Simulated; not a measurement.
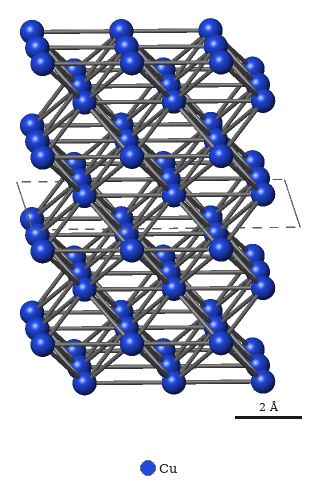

A crystal of Cu (I4/mmm): the crystal is pulled apart rigidly along the normal of the (0 1 0) plane of the conventional cell, at a cut between a plane of Cu below and one of Cu above, 1.45 Å apart. One cut stands in each cell, which starts 11.6 Å high; nothing is relaxed, and the dashed outline marks the cut. The picture shows the perfect crystal around the cut (dashed). A ball-and-stick model of the layers on both sides of the cut, seen from the side, nearly along the cut plane.

Computed with DFT PBEsol, scalar-relativistic, plane waves, PAW. Set-up: plane-wave cutoff 420 eV; k-point mesh 21 × 20 × 5; occupations gaussian; smearing width 0.15 eV; no spin polarisation. Energies (free energies at the smearing named) are counted from the relaxed crystal.

```
CELL_PARAMETERS angstrom
0.00000 0.00000 -2.72001
-2.89018 0.00000 0.00000
0.00000 11.56073 0.00000
ATOMIC_POSITIONS crystal
Cu 0.50000 0.50000 0.12500
Cu 0.00000 0.00000 0.00000
Cu 0.50000 0.50000 0.37500
Cu 0.00000 0.00000 0.25000
Cu 0.50000 0.50000 0.62500
Cu 0.00000 0.00000 0.50000
Cu 0.50000 0.50000 0.87500
Cu 0.00000 0.00000 0.75000
```

Give the energy at each point (the opening: 0.00, 0.50, 1.00, 2.00, 3.00 Å).

Answer.
```
opening (Å)  ΔE per area (J/m²)
       0.00               0.000
       0.50               0.717
       1.00               1.858
       2.00               3.277
       3.00               3.715
```

At the widest opening, 3.00 Å, the energy has risen by 3.715 J/m², and it is still rising, so the work of separation is somewhat larger. The steepest rise lies between 0.50 Å and 1.00 Å, with a mean traction of about 23 GPa.

The computed profile:

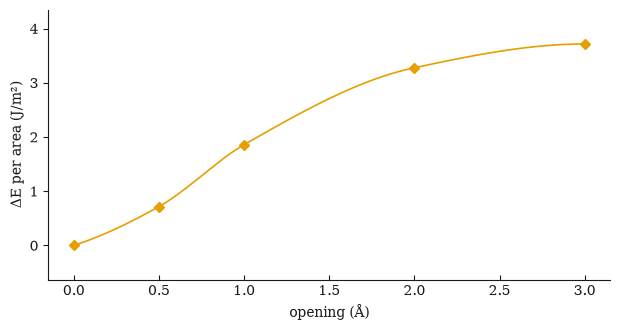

Time and hardware: 5 of the runs behind this (PBEsol single point; inputs of 8 atoms) took 63 s to 2.5 min of wall time each (median 79 s), on 2 threads of Intel Xeon Platinum 8259CL (Skylake/Cascade Lake). Launch command: `dft run input.yaml --threads 2 --pin off --max-ram 5120MiB --backend cpu --events-out ev --progress --plain --runs-dir out`. The hosts were shared, so the times are rough. The program was a development build.
